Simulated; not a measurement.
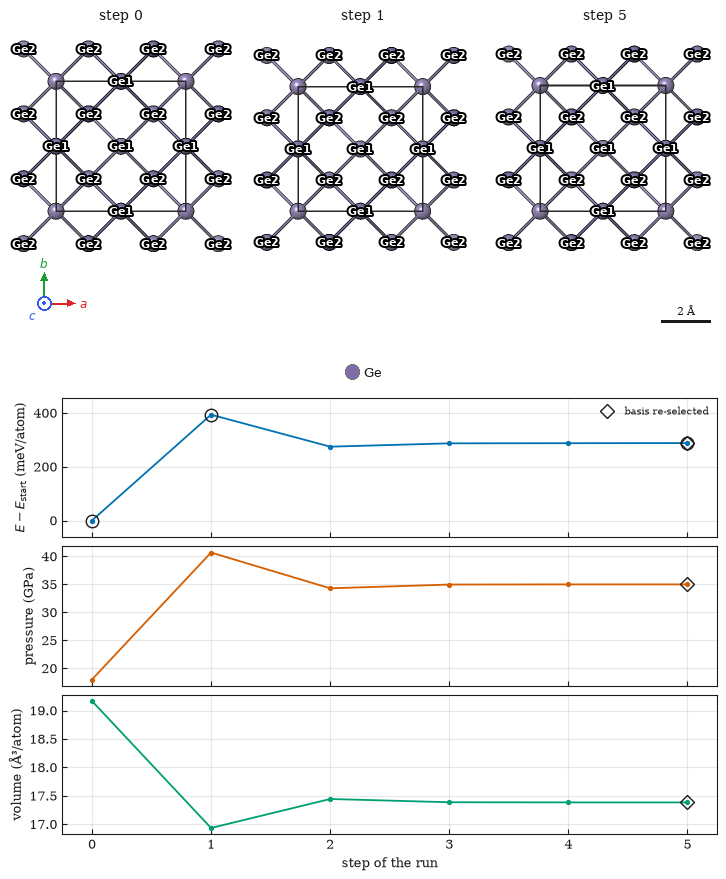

Frames of a relaxation of a crystal of Ge (set up in Fd-3m), marked on the history of the run. The picture is a ball-and-stick view of the conventional cell (4 times the calculation's cell), seen along the c axis. Lengths and directions refer to the drawn axes.

Case: relaxed at 35 GPa.

These are results of DFT PBEsol, scalar-relativistic, plane waves, PAW, not measurements.

The input:
```yaml
crystal:
  lattice:
    - [0.0, 2.676252587, 2.676252587]
    - [2.676252587, 0.0, 2.676252587]
    - [2.676252587, 2.676252587, 0.0]
  atoms:
    - { symbol: Ge, position: [0.5, 0.5, 0.5] }
    - { symbol: Ge, position: [0.75, 0.75, 0.75] }
basis:
  ecutwfc: 420
kpoints:
  mp_grid: { grid: [12, 12, 12] }
hamiltonian:
  xc: pbesol
scf:
  occupations: { method: gaussian, width: 0.01 }
output:
  forces: true
  stress: true
  eigenvalues: true
relax:
  adjacent_minimum: "off"
  f_tol: 0.001
  max_steps: 60
  cell: { stress_tol: 0.02, p_target: 35.0 }
```

Launched with:
```bash
dft run input.yaml --threads 1 --pin off --max-ram 3072MiB --backend cpu --events-out ev --progress --plain --runs-dir out
```

What happens along the run?

Answer. No atom moves by more than 0.005 Å relative to the cell. The drawn cell changes as follows: a = b = c 5.353 → 5.181 Å (−3.2 %); the volume changes by −9.3 %. Near-neighbour distances that change, for instance: Ge1–Ge2 2.318 → 2.243 Å. The space group stays Fd-3m (No. 227). After 4 accepted moves (5 points after the start) the energy has risen by 288 meV per atom. With the target pressure of 35 GPa, the enthalpy E + pV changes by −102 meV per atom. All forces vanish by symmetry, so only the cell relaxes. Pressure: 18.00 GPa at the start and 35.00 GPa at the end. The SCF was repeated once at an unchanged geometry on a basis and grid sized afresh for the cell, which shifted the energy by 0.4 meV per atom at most. Cost: 35 s on 1 thread of AMD EPYC 7571, with other jobs on the host, peak memory 0.41 GiB. Energy changes below include the shifts from bases selected anew. From step 0 to 1: volume −11.7 %, energy +394 meV per atom. From step 1 to 5: volume +2.7 %, energy −106 meV per atom.
